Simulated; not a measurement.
Consider ZrO$_{2}$.

Space group Pca2_1; the calculation finds a residual pressure of about 6 GPa at this fixed cell. This isn't the usual form at ambient conditions.

```xyz
12
Lattice="5.2600 0.0000 0.0000 0.0000 5.0680 0.0000 0.0000 0.0000 5.0770" Properties=species:S:1:pos:R:3 pbc="T T T"
Zr    5.1022    3.7148    3.8077
Zr    0.1578    1.3532    1.2692
Zr    2.4722    1.3532    3.8077
Zr    2.7878    3.7148    1.2692
O     3.3611    4.7234    4.5388
O     1.8989    0.3446    2.0003
O     0.7311    0.3446    4.5388
O     4.5289    4.7234    2.0003
O     4.0555    2.3465    0.0000
O     1.2045    2.7215    2.5385
O     1.4255    2.7215    0.0000
O     3.8345    2.3465    2.5385
```

Theory: DFT PBE, scalar-relativistic, plane waves, PAW.

What makes up the frontier states of this crystal?

Answer. It is gapped, with a Kohn–Sham gap of 3.9 eV at the computed k-points.
- The top of the valence band: O 2p (95 %) by Löwdin projection on a minimal orbital set; in space O about 95 % and Zr little.
- The bottom of the conduction band: Zr 4d (90 %) and O 2p (10 %) by Löwdin projection on a minimal orbital set; in space Zr about 60 % and O about 40 %. The two measures disagree here: the projection uses a minimal set of atomic orbitals, while the spatial cells share out diffuse density by volume.

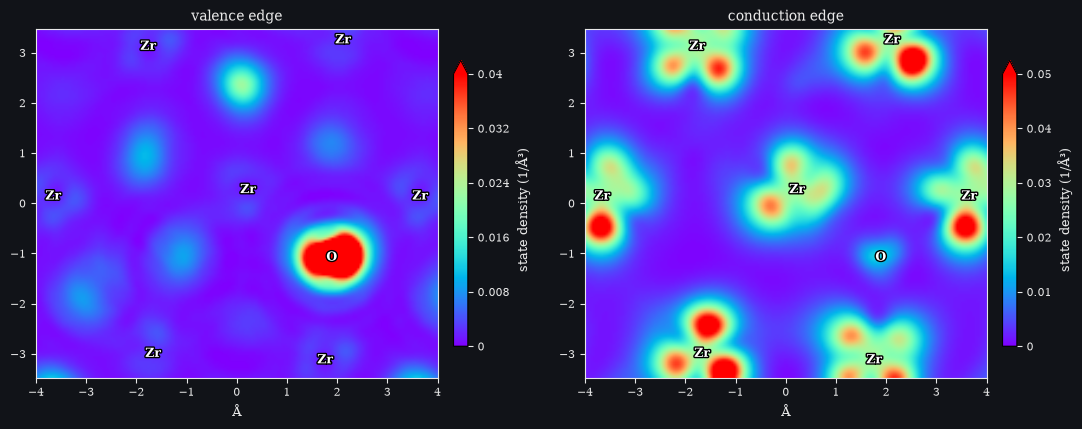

Computed densities of these states (windows −0.6 to 0.0 eV and +3.9 to +4.5 eV about the valence-band maximum) on the (111) plane of the conventional cell.

In a PAW calculation such maps are meaningful between the atoms, not at the nuclei.

Timing: of two timed runs behind this (inputs of 12 atoms), the shorter needed 17 s of wall time and the longer 61 s, on 2 threads of Intel Xeon 6975P-C (Granite Rapids). Launch command: `dft run input.yaml --threads 2 --pin off --max-ram 4096MiB --backend cpu --events-out ev --progress --plain --runs-dir out`. The hosts were shared, and the program was a development build.
